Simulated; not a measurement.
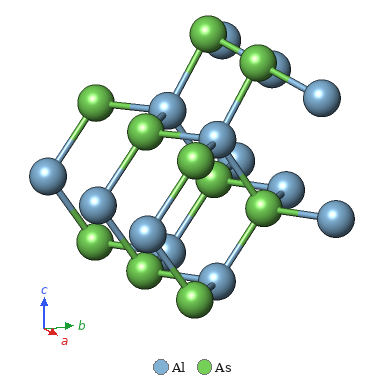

System: Br on a slab of content AlAs. The picture shows the clean slab (repeated in the plane, vacuum cut away).

Starting cell:
```
CELL_PARAMETERS angstrom
4.01250 0.00000 0.00000
0.00000 5.67460 0.00000
0.00000 0.00000 23.01880
ATOMIC_POSITIONS crystal
Al 0.50000 0.50000 0.36926
As 0.00000 0.25000 0.36926
Al 0.00000 0.00000 0.45642
As 0.50000 0.75000 0.45642
Al 0.50000 0.50240 0.54751
As 0.00000 0.25488 0.54387
Al 0.00000 0.92562 0.60966
As 0.50000 0.71922 0.63975
```

Input of one of the runs behind the figure:
```
crystal:
  lattice:
    - [4.0125456551, 0.0, 0.0]
    - [0.0, 5.6745964851, 0.0]
    - [0.0, 0.0, 25.0188184827]
  atoms:
    - { symbol: Al, position: [0.5, 0.5, 0.3397442611] }
    - { symbol: As, position: [0.0, 0.25, 0.3397442611] }
    - { symbol: Al, position: [0.0, 0.0, 0.4199348117] }
    - { symbol: As, position: [0.5, 0.75, 0.4199348117] }
    - { symbol: Al, position: [0.5, 0.5024042813, 0.5037422477] }
    - { symbol: As, position: [0.0, 0.2548787323, 0.5003932196] }
    - { symbol: Al, position: [0.0, -0.074376176, 0.5609226276] }
    - { symbol: As, position: [0.5, 0.7192183243, 0.5886095294] }
    - { symbol: Br, position: [0.75, 0.9692183243, 0.6549595851], spin: 1.0 }
basis:
  ecutwfc: 420
kpoints:
  mp_grid: { grid: [7, 5, 1] }
hamiltonian:
  xc: pbesol
scf:
  occupations: { method: gaussian, width: 0.05 }
output:
  forces: true
  eigenvalues: true
  populations: true
  write_density: true
  write_potential: true
  elf: true
  volumetric_format: npy
magnetization:
  spin_polarized: true
relax:
  adjacent_minimum: "off"
  f_tol: 0.02
  max_steps: 25
  constraints: [{ sites: [0, 1, 2, 3, 4, 5, 6, 7] }, { site: 8, fix: xy }]
efield:
  axis: 3
  dipole_correction: true
  ramp_width: 0.04
```

Run as:
```bash
dft run input.yaml --threads 4 --pin off --max-ram 10240MiB --backend cpu --events-out ev --progress --plain --runs-dir out
```

Calculation: energy and height of an adatom over a grid of places on the top face of the given rigid slab, only its height relaxed, places count in fractions of the surface's own cell from its highest atom, energies count from the lowest place, plane waves with PAW datasets, Γ-centred k mesh. Level: PBEsol, collinear spin.

| setting | value |
| --- | --- |
| wave cutoff | 420 eV |
| k mesh | 7×5×1 |
| occupations | Gaussian |
| smearing width | 0.05 eV |
| boundary | dipole corrected |
| surface cell | (1, 1) |

Predict the energy of the adatom over the surface cell, seen from above.

The lowest grid place is (0.5, 0.5) in fractions of the surface cell, with the adatom 1.09 Å high; the highest is (0, 0.25), 0.87 eV above it, at a height of 2.14 Å. On top of the highest surface atom it lies 0.78 eV above the lowest place. The adsorption energy at the lowest place is −2.04 eV, counted from the clean slab and the free adsorbate.

Energy above the lowest place (eV); rows: first fraction, columns: second fraction:
```csv
,0,0.25,0.5,0.75
0,0.78,0.87,0.16,0.64
0.25,0.73,0.44,0.10,0.60
0.5,0.85,0.35,0.00,0.66
0.75,0.73,0.44,0.10,0.60
```

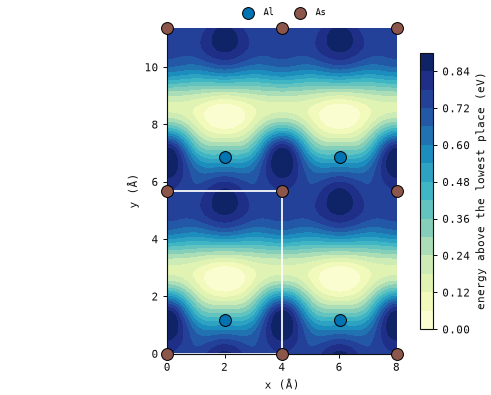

The map is interpolated from a 4×4 grid and repeated; circles mark the atoms within 1 Å of the top, the white lines the surface cell, whose origin is the highest atom.

Limits of the calculation: bands overlap; odd k mesh can miss points on the zone edge; starting moments lost; xc potential rough in thin density.

Timing: 13 timed runs behind this (PBEsol relaxation; inputs of 8 to 9 atoms) needed 21 s to 2.9 min of wall time each (median 84 s), on 4 threads of Intel Xeon 6975P-C (Granite Rapids). The hosts were shared, and the program was a development build.
